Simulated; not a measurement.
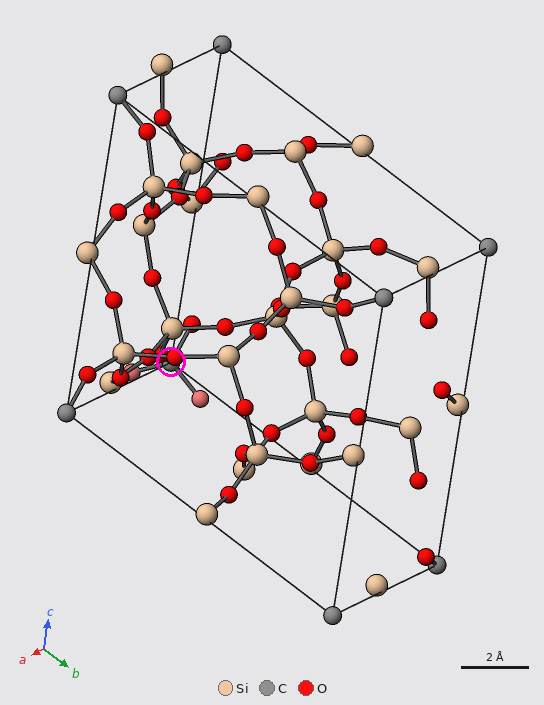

The figure gives a ball-and-stick picture of the atoms, viewed slightly off an axis. The parallelepiped is the cell (the run's own, in a reduced setting). The neighbours of the ringed atom that lie outside the box are added in fainter colours.

The lattice constants are a = 10.119 Å, b = 10.119 Å, c = 10.176 Å, α = 119.22°, β = 119.22°, γ = 91.04°.

Treated as bonds: C–O up to 1.65 Å, O–Si up to 2.05 Å (cut-off distances).

The composition is Si₁₅CO₃₂.

**What is the coordination of Si?**

Four O in a tetrahedral arrangement at about 1.6 Å.

**What kind of network do the bonds form?**

The bonds build a three-dimensional framework.

It goes back to a structure as deposited in the Crystallography Open Database, repeated into a supercell with a point defect put in. The atoms were relaxed in a fixed cell with the program, DFT, PBE, plane-wave PAW, scalar-relativistic.

The run behind this (48 atoms in its input) needed 19 min on one thread of Arm Neoverse V2, with a peak memory of 1.6 GiB. The host was shared, so the time is rough. The program was a development build.
